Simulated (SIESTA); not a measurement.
System: Bi (space group C2/m).

Calculation (SIESTA 5.4.2): DFT in numerical atomic orbitals with pseudopotentials, no spin polarisation; energies at scaled volumes of the given cell, shape and fractions fixed, counted from the fit's minimum, third-order Birch-Murnaghan fit. All runs: no spin polarisation.

- k mesh: 6×6×9
- occupations: Fermi–Dirac
- smearing width: 0.05 eV
- potentials: PseudoDojo 0.4 standard, converted to PSML, two zetas on semicore shells

Predict the energy against volume, with one curve for each functional. The cases: PBEsol; LDA.

The fitted equilibrium volumes, smallest first, are LDA 32.024, PBEsol 32.782 Å³/atom. The fitted bulk moduli, smallest first, are PBEsol 55.6, LDA 59.1 GPa.

PBEsol:
```tsv
volume (Å³/atom)	energy (meV/atom)
31.98	3.54
32.66	0.04
33.35	1.65
34.03	7.66
34.71	17.61
35.39	31.15
36.07	47.84
```

LDA:
```tsv
volume (Å³/atom)	energy (meV/atom)
31.98	0.01
32.66	2.28
33.35	9.32
34.03	20.60
34.71	35.65
35.39	54.04
36.07	75.38
```

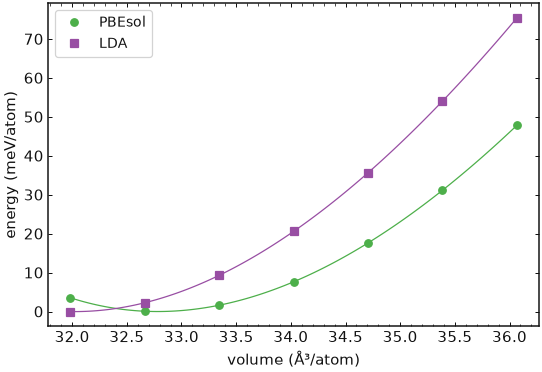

Caveats: the fit and the printed pressures may not fully agree, or the minimum may lie near the end of the range (LDA); mulliken charges mean little with such far-reaching orbitals; spin-orbit coupling left out, heavy elements; the atomic fractions, and in a volume scan the shape, are frozen while scaling, which makes layered, chain and framework solids too stiff.

Wall time of the runs with 2 atoms in the input: LDA single point (7 runs), 24 to 27 s each; PBEsol single point (7 runs), 26 to 29 s each; LDA equation of state, 3 min; PBEsol equation of state, 3.2 min. They ran on one thread of Arm Neoverse V1. Each time covers all that its run computed. The hosts were shared with other jobs.
